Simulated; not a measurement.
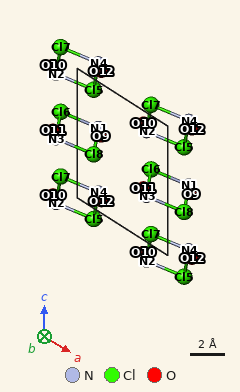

Starting structure of solid NClO (built on the database structure type). A ball-and-stick model of the cell of the calculation, seen along the b axis.

The calculation used DFT, PBEsol, plane waves, PAW.

Input
```yaml
crystal:
  lattice:
    - [6.338951, 0.0, 0.0]
    - [0.0, 6.100883, 0.0]
    - [-4.108333, 0.0, 6.45063]
  atoms:
    - { symbol: "N", position: [0.233417, 0.157542, 0.646191] }
    - { symbol: "N", position: [0.766583, 0.657542, 0.853809] }
    - { symbol: "N", position: [0.766583, 0.842458, 0.353809] }
    - { symbol: "N", position: [0.233417, 0.342458, 0.146191] }
    - { symbol: Cl, position: [0.182767, 0.629204, 0.916983] }
    - { symbol: Cl, position: [0.817233, 0.129204, 0.583017] }
    - { symbol: Cl, position: [0.817233, 0.370796, 0.083017] }
    - { symbol: Cl, position: [0.182767, 0.870796, 0.416983] }
    - { symbol: O, position: [0.26784, 0.322805, 0.596667] }
    - { symbol: O, position: [0.73216, 0.822805, 0.903333] }
    - { symbol: O, position: [0.73216, 0.677195, 0.403333] }
    - { symbol: O, position: [0.26784, 0.177195, 0.096667] }
kpoints:
  mp_grid: { grid: [4, 4, 4] }
hamiltonian:
  xc: pbesol
scf:
  occupations: { method: fermi_dirac, width: 0.03 }
relax:
  f_tol: 0.01
  cell: {}
  max_steps: 120
output:
  write_density: true
  write_potential: true
  elf: true
  volumetric_format: npy
```

Run as
```bash
dft run input.yaml --threads 4 --pin off --max-ram 4608MiB --backend cpu --events-out ev --progress --plain --runs-dir out
```

What does the optimiser find from here?

The largest moves relative to the cell, 1.38 Å, are those of O9, O10, O11 and O12. O10 goes along [1 −1 3]. By element the largest moves are O 1.38 Å, Cl 1.17 Å, N 0.90 Å. Cell: a 6.339 → 6.370 Å (+0.5 %), b 6.101 → 5.912 Å (−3.1 %), c 7.648 → 8.805 Å (+15.1 %), β 122.5° → 131.6°. Volume −0.6 %. Some distances before and after: N1–Cl6 2.419 → 2.627 Å, N1–Cl8 2.373 → 2.298 Å, N1–O9 1.139 → 1.116 Å. The space group stays P2_1/c (No. 14). After 45 accepted moves (56 points after the start) the energy has fallen by 0.325 eV per cell of the calculation. Largest force component: 2 eV/Å at the start, 0.0068 eV/Å at the end. The pressure goes from −2.80 to −0.01 GPa. The line search rejected the trial steps at points 14, 17, 20, 26, 29, 43 of the run, counted from 0. The SCF was repeated 5 times at an unchanged geometry on a basis and grid sized afresh for the cell, which shifted the energy by 10.0 meV per cell of the calculation at most.

History of the run:

```csv
step,"E − E(0), meV/atom","largest force component, eV/Å","pressure, GPa","volume, Å³/atom",note
0,0.00,1.9527,-2.80,20.789,
1,-9.49,0.5520,-0.51,21.195,
2,-11.50,0.3555,-0.23,21.139,
3,-12.86,0.1724,-0.08,21.021,
4,-13.76,0.0545,0.01,20.897,
5,-14.69,0.0364,-0.09,20.730,
6,-15.17,0.1247,-0.21,20.631,
7,-15.25,0.0311,0.00,20.641,
8,-15.40,0.0158,0.02,20.631,
9,-15.50,0.0893,-0.10,20.614,
10,-15.49,0.0261,-0.02,20.645,
12,-15.46,0.0343,-0.06,20.695,
15,-15.56,0.2132,0.37,20.693,
17,-15.35,0.5842,-1.07,20.714,rejected
20,-16.92,0.4454,-0.72,20.514,rejected
22,-17.49,0.1674,-0.26,20.605,
25,-19.41,0.0889,-0.13,20.477,
27,-20.72,0.0421,-0.01,20.245,
29,-22.45,0.4533,-0.70,19.743,rejected
32,-23.10,0.2305,-0.43,19.843,
34,-23.40,0.0299,-0.02,19.822,
37,-23.66,0.0047,-0.01,19.764,
39,-24.51,0.0103,0.06,19.761,"same geometry, new basis"
41,-25.81,0.0471,0.11,19.786,
44,-25.55,0.0062,-0.02,19.992,
46,-26.38,0.0543,0.16,20.134,
49,-26.84,0.0036,0.02,20.311,"same geometry, new basis"
51,-26.57,0.0087,0.01,20.503,
54,-26.72,0.0058,-0.01,20.649,
56,-27.05,0.0068,-0.01,20.658,"same geometry, new basis"
```

The end point in the same view:

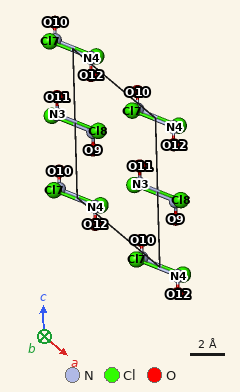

Limits of the set-up: without a dispersion correction the spacing of layers or molecules that only dispersion holds together is unreliable.

The PBEsol relaxation behind this (12 atoms in its input) needed 4.5 min (wall time) on 4 threads of Intel Xeon Platinum 8259CL (Skylake/Cascade Lake), with a peak memory of 0.91 GiB. The host was shared with other jobs. The program was a development build.
